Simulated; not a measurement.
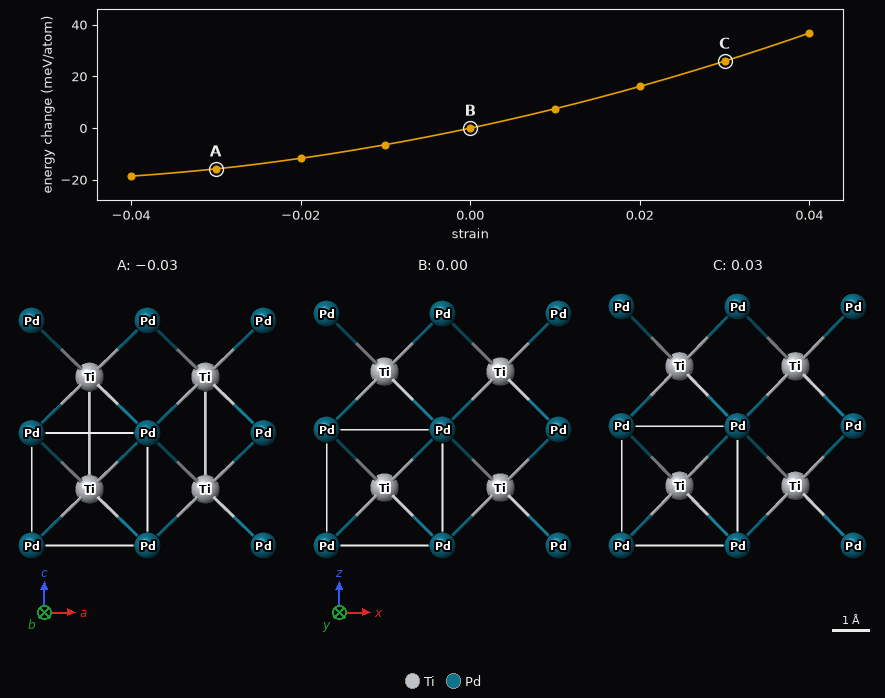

Energy scan for solid TiPd (Pm-3m), in which the cell is strained along z alone, with the atoms kept at their fractional coordinates. x, y and z are the Cartesian axes of the input. The lettered frames are marked on the plot. A ball-and-stick model of the cell of the calculation, repeated 2 × 2 × 2 with one cell outlined, seen along the b axis.

All numbers below come from DFT PBEsol, scalar-relativistic, plane waves, PAW. Settings: plane-wave cutoff 420 eV; k-point mesh 16 × 16 × 16; occupations gaussian; smearing width 0.15 eV; no spin polarisation. Energies (free energies at the smearing named) are counted from the cell as listed in its source, which wasn't relaxed.

### Describe the profile.

The lowest computed point lies at the strain −0.04 (−18.6 meV/atom). The energy is still falling at the end of the range, so the minimum along this coordinate lies there or beyond. The end points stand at −18.6 meV/atom (−0.04) and 36.8 meV/atom (0.04). The unrelaxed reference is under a pressure of −6.9 GPa, which tilts the curve. The distortion takes the space group from Pm-3m to P4/mmm. At the strain −0.04 the cell of the drawing goes c 3.180 → 3.053 Å.

The computed points:

| strain | energy change (meV/atom) |
| --- | --- |
| −0.040 | −18.6 |
| −0.030 | −15.8 |
| −0.020 | −11.7 |
| −0.010 | −6.4 |
| 0.000 | 0.0 |
| 0.010 | 7.5 |
| 0.020 | 16.1 |
| 0.030 | 25.9 |
| 0.040 | 36.8 |

Cost: 9 of the runs behind this (PBEsol single point; inputs of 2 atoms) needed 7.8 to 14 s of wall time each (median 9.7 s), on one thread of Arm Neoverse V1 (where recorded). Some hosts were shared with other jobs. The program was a development build.
